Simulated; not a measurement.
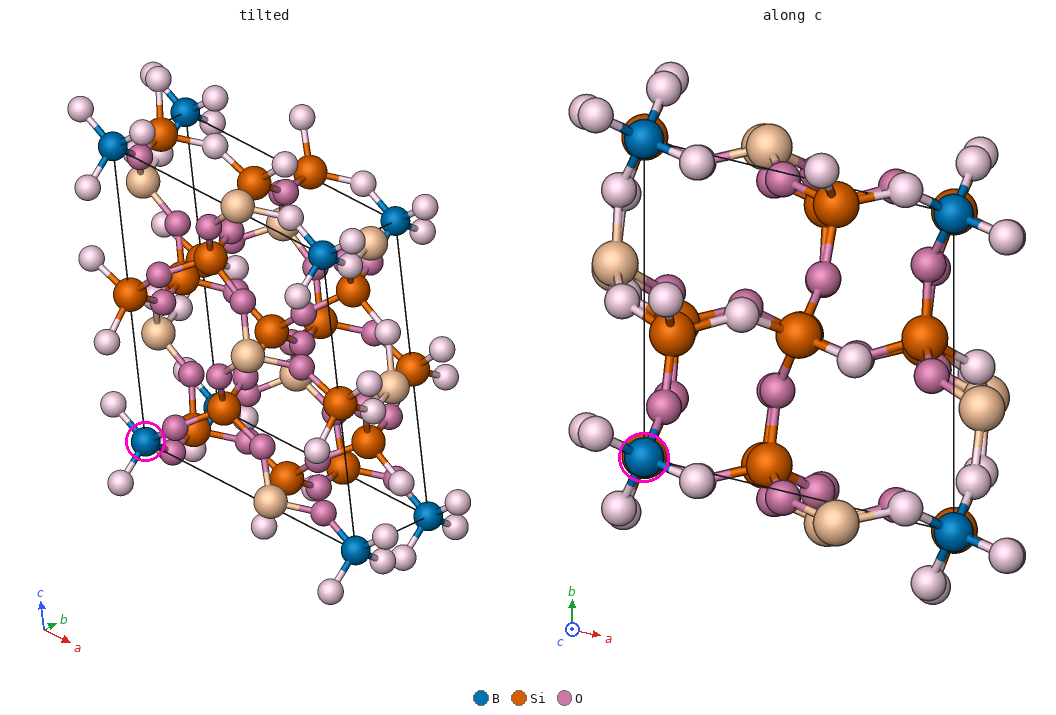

A ball-and-stick rendering, viewed slightly off an axis and along the c axis. The cell (the run's own, in a reduced setting) is outlined; an atom on or near a face, edge or corner is repeated at each equivalent position. Bonds that leave the box are completed with the atoms at their other ends, in fainter colours.

Lattice: a = 7.31 Å, b = 7.31 Å, c = 9.83 Å, α = 109.65°, β = 109.65°, γ = 95.46°.

The composition is Si11BO24.

> What is Si bonded to?

Four O in a tetrahedral arrangement at about 1.6 to 1.7 Å.

> Describe the circled atom and its bonds.

It is the only boron atom in the cell, bonded to four O in a tetrahedral arrangement at about 1.5 Å.

> How far does the bonding extend?

The bonds build a three-dimensional framework.

Origin of the cell: a measured structure from the Crystallography Open Database, repeated into a supercell with a point defect put in. The atoms were relaxed in a fixed cell with DFT, PBE, plane-wave PAW, scalar-relativistic.

Run time: the run behind this (36 atoms in its input) took 15 min of wall time on one thread of Arm Neoverse V2, with a peak memory of 1.4 GiB. The host was shared with other jobs. The program was a development build.
